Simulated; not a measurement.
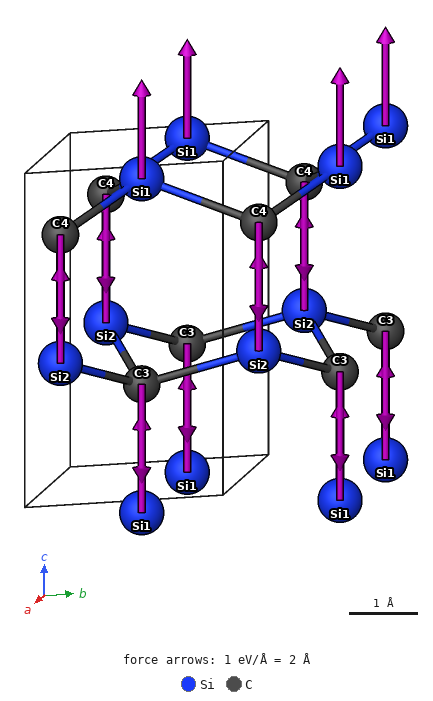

A changed version of a symmetric starting cell of SiC, with the computed forces as purple arrows. Besides, all lengths are scaled by +0.3 % (volume +1.0 %). Style: ball-and-stick. Shown: the cell of the calculation, repeated 2 × 2 × 1 with one cell outlined, slightly off an axis.

Method: DFT r2SCAN, scalar-relativistic, plane waves, PAW. (plane-wave cutoff 500 eV; k-point mesh 12 × 12 × 6; occupations gaussian; smearing width 0.02 eV; no spin polarisation)

### Where do the forces point?

The atoms keep their fractional coordinates. No relaxation follows. The starting cell wasn't computed here and needn't be at equilibrium, so the pressure needn't be due to the change alone. The pressure is −2.1 GPa (not all of it need come from the change, since the unchanged cell can be under pressure at this level too). The principal stresses (compression positive) are −4.5 GPa along c and −0.8 GPa across it. The largest forces, 0.76 eV/Å, act on Si1, Si2, C3 and C4; on C3 it points along −c. Near-neighbour distances before and after: C–Si 1.943 → 1.950 Å, C–Si 1.868 → 1.875 Å. The space group stays P6_3mc (No. 186).

Timing: the r2SCAN single point behind this (4 atoms in its input) took 7.7 s (wall time) on one thread (processor not recorded). The program was a development build.
